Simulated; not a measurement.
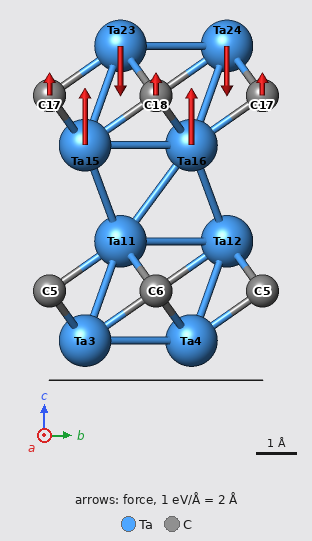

Starting geometry of a slab of composition Ta$_{2}$C (cut from the P-3m1 phase) with the computed forces as red arrows. The picture is a ball-and-stick view of the cell of the calculation, outlined in the plane, without the vacuum, seen along the a axis.

Case: clean slab, lower planes held. The slab is the (0 0 1) face of Ta2C. 12 atoms are held fixed.

Theory: DFT PBE+D3(BJ), scalar-relativistic, plane waves, PAW. (plane-wave cutoff 420 eV; k-point mesh 4 × 4 × 1; occupations gaussian; smearing width 0.1 eV; no spin polarisation; dipole correction; atoms relaxed in a fixed cell; force threshold 0.03 eV/Å; at most 70 steps)

**Is this structure relaxed? If not, where do the atoms go?**

It isn't relaxed: the largest force vector, on Ta atoms, is 0.73 eV/Å. The final displacements follow the starting forces only in part (cosine between the two patterns 0.71). The energy falls by 93.6 meV per cell of the calculation in 2 accepted moves (3 points after the start). The largest force component left free by the constraints goes from 0.73 to 0.028 eV/Å. The line search rejected the trial step at point 1 of the run, counted from 0. The largest moves, 0.049 Å, are those of Ta atoms. By element the largest moves are Ta 0.049 Å, C 0.043 Å. The cell doesn't change. Some distances before and after: Ta–Ta 3.010 → 3.050 Å, Ta–Ta 3.075 → 3.038 Å, C–Ta 2.182 → 2.160 Å. Cost: 33 s on 4 threads of Intel(R) Xeon(R) 6975P-C (Granite Rapids), on a shared host, peak memory 2 GiB.
